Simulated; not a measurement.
# A series of single points on Ru

System: Ru (Cmcm, 2 atoms in the cell).
Method: DFT LDA, scalar-relativistic, plane waves, PAW, PAW set soft_1, no spin polarisation.

The 6 runs differ only in the geometry, by a shift of atoms along one path in a fixed cell. The shift s is measured from run 4: Ru2 moves along the Cartesian direction (0.00, −1.00, 0.00), and Ru1 with it in fixed proportion. The structure derives from an entry of the Crystallography Open Database.

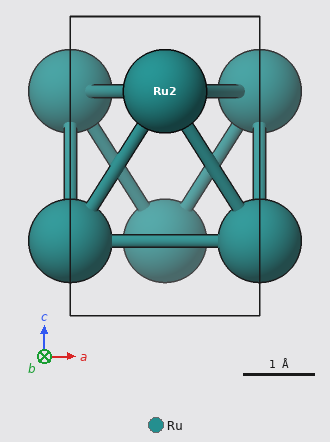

Figure 1. The structure of run 4 (ball-and-stick view of the cell 2 times as large as that of the calculation, set on its symmetry axes, along the b axis; atoms are numbered from 1 in the order of the input).

### Input of run 4
```yaml
crystal:
  lattice:
    - [2.6740588025, 0.0, 0.0]
    - [-1.3370294013, 2.3158028542, 0.0]
    - [0.0, 0.0, 4.2267610266]
  atoms:
    - { symbol: Ru, position: [0.3434162296, 0.6868324592, 0.25] }
    - { symbol: Ru, position: [0.6565837704, 0.3131675408, 0.75] }
basis:
  ecutwfc: 420
kpoints:
  mp_grid: { grid: [21, 21, 10] }
hamiltonian:
  xc: lda
  pseudopotentials: { kind: paw, paw: { folder: soft_1 } }
scf:
  occupations: { method: gaussian, width: 0.15 }
output:
  forces: true
  stress: true
  eigenvalues: true
```

Command:
```bash
dft run input.yaml --threads 1 --pin off --max-ram 2048MiB --backend cpu --events-out ev --progress --plain --runs-dir out
```

Lattice vectors (Å) and fractional positions of run 4:
```
   2.674059    0.000000    0.000000
  -1.337029    2.315803    0.000000
   0.000000    0.000000    4.226761
Ru  0.343416  0.686832  0.250000
Ru  0.656584  0.313168  0.750000
```

Run 2 differs from it as follows:
```diff
-    - { symbol: Ru, position: [0.3434162296, 0.6868324592, 0.25] }
-    - { symbol: Ru, position: [0.6565837704, 0.3131675408, 0.75] }
+    - { symbol: Ru, position: [0.3131891315, 0.6263782631, 0.25] }
+    - { symbol: Ru, position: [0.6868108685, 0.3736217369, 0.75] }
```

### Results, with one run withheld

```tsv
run	shift s of Ru2 (Å)	free energy per atom, from the lowest run given (meV)	pressure (GPa)	force along the path (eV/Å)
1	−0.1867	139.54	3.90	4.452
2	−0.1400	?	?	?
3	−0.0934	0.52	0.54	1.478
4	0.0000	0.00	0.56	−1.406
5	0.0466	48.07	2.05	−2.684
6	0.0933	123.74	4.53	−3.777
```

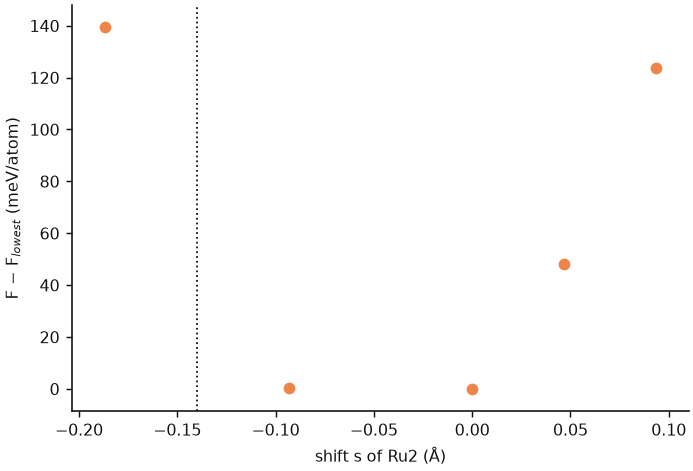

Figure 2. Free energy per atom of the runs given; the dotted line marks run 2.

Fit the runs given and predict run 2.

A cubic polynomial in the coordinate, fitted to the 5 runs given, misses them by at most 0.43 meV per atom. With x = s + 0.0280, it reads F = −13.295 + 285.85 x + 7357.9 x² − 3230.7 x³ (meV per atom). At run 2 it gives 51.53 meV per atom, and the run itself gives 52.43. The slope of the fit gives a force −dF/ds of 2.968 eV/Å along the path (summed over the atoms that move), and the printed forces give 2.979 eV/Å. The fit has its minimum at s = −0.0472 Å.

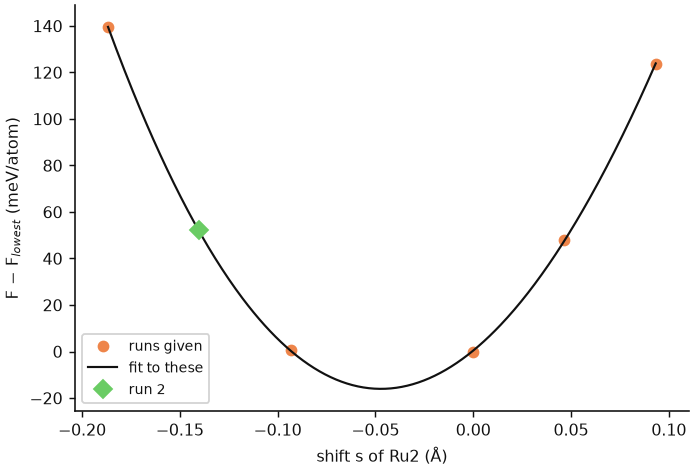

Figure 3. The fit and the withheld run.

### Output, shortened to warnings, some set-up lines, iterations and results (run 2)
```
Warning: [file] the record states the generating functional pbe (its physics header spells it `PBE`), which answers neither for hamiltonian.xc's functional nor for the lda family's — results may be inconsistent (PPs are generated against a specific XC)
Basis set: ecut = 420 eV, 537 PW (Γ)
Symmetry: 8 space group operations
k-points: 726 of 4410
Initial density: superposition of atomic densities (chi_scale 0.1, normalization cell)
[...]
SCF iter   1: F=—  HF=-11517.983678 eV  |F-HF|=—  |Δ(HF+E_count)|=         —  Δρ=1.30e-1  dr2=4.12e0  ethr=3.10e-3  ⟨swp⟩=4.9  Hψ=56330  notcnv=0
SCF iter   2: F=—  HF=-11516.930553 eV  |F-HF|=—  |Δ(HF+E_count)|=    1.05e0  Δρ=6.90e-2  dr2=1.14e0  ethr=3.10e-3  ⟨swp⟩=2.2  Hψ=28841  notcnv=0  defer=104
SCF iter   3: F=—  HF=-11516.530655 eV  |F-HF|=—  |Δ(HF+E_count)|=   4.00e-1  Δρ=3.58e-3  dr2=1.57e-3  ethr=3.10e-3  ⟨swp⟩=2.0  Hψ=22846  notcnv=0  defer=104
SCF iter   4: F=—  HF=-11516.532272 eV  |F-HF|=—  |Δ(HF+E_count)|=   1.62e-3  Δρ=5.12e-4  dr2=4.43e-5  ethr=4.91e-6  ⟨swp⟩=2.2  Hψ=30919  notcnv=0  defer=87
SCF iter   5: F=—  HF=-11516.532280 eV  |F-HF|=—  |Δ(HF+E_count)|=   8.38e-6  Δρ=1.18e-4  dr2=2.29e-6  ethr=1.38e-7  ⟨swp⟩=2.4  Hψ=24508  notcnv=0  defer=87
SCF iter   6: F=-11516.532279 eV  HF=-11516.532279 eV  |F-HF|=4.73e-8  |Δ(HF+E_count)|=   9.29e-7  Δρ=2.10e-5  dr2=6.20e-8  ethr=3.13e-10  ⟨swp⟩=4.0  Hψ=67969  notcnv=0
SCF 1 converged in 6 iterations: F = -11516.532279 eV  dr2 = 6.20e-8
SCF converged after 6 iterations
Free energy (F): -11516.532279 eV
Harris-Foulkes:  -11516.532279 eV  (|F-HF|=4.73e-8)
Internal energy: -11516.513753 eV  (E = F + TS)
E sigma→0 (E₀):  -11516.523016 eV
Entropy (-TS):   -0.018526 eV (-9.263 meV/atom)
Fermi energy:    24.116754 eV
--- Per-component energies (eV) ---
  E_band       = -89.942598
  E_kinetic    = 924.186582
  E_local      = -2476.474982  (includes V_loc(G=0)·N_el)
  E_nonlocal   = 836.357291
  E_hartree    = 817.795504
  E_xc         = -339.816827
  E_vxc        = -431.307472  (∫ρ·V_xc dr)
  E_paw        = -6763.949620  (= ΣΔE_a)
  E_vpaw       = -578.295762  (= ΣTr[D̂ρ^β])
  E_aug_tail   = 0.001098  (compensation charges beyond the density's cutoff)
  E_ewald      = -4515.756168
  E_core_change = 1.143369  (= ΣΔE_core)
  E_smearing   = -0.018526  (= −TS)
  E_closure    = -0.000000  (closes the sum)
  Σ components = -11516.532279   (vs F -11516.532279, Δ=0.00e0)
--- Forces (eV/Å), atoms counted from 1 ---
  atom   1  Ru    -0.00000000     1.48939894    -0.00000000
  atom   2  Ru     0.00000000    -1.48939894     0.00000000
  max |Σ_I F_I| component: 4.44e-16 eV/Å
--- Stress (GPa, compression-positive) ---
        4.511106       0.000000       0.000000
        0.000000      -3.075274       0.000000
        0.000000       0.000000       4.137769
  P = ⅓ Tr σ = 1.8579 GPa (18.579 kbar)
```

The program warns: the PAW datasets were made with another functional.

Cost: 6 timed runs behind this (LDA single point; inputs of 2 atoms) needed 30 to 38 s of wall time each (median 30 s), on one thread of Arm Neoverse N1. The hosts were shared, so the times are rough. The program was a development build.
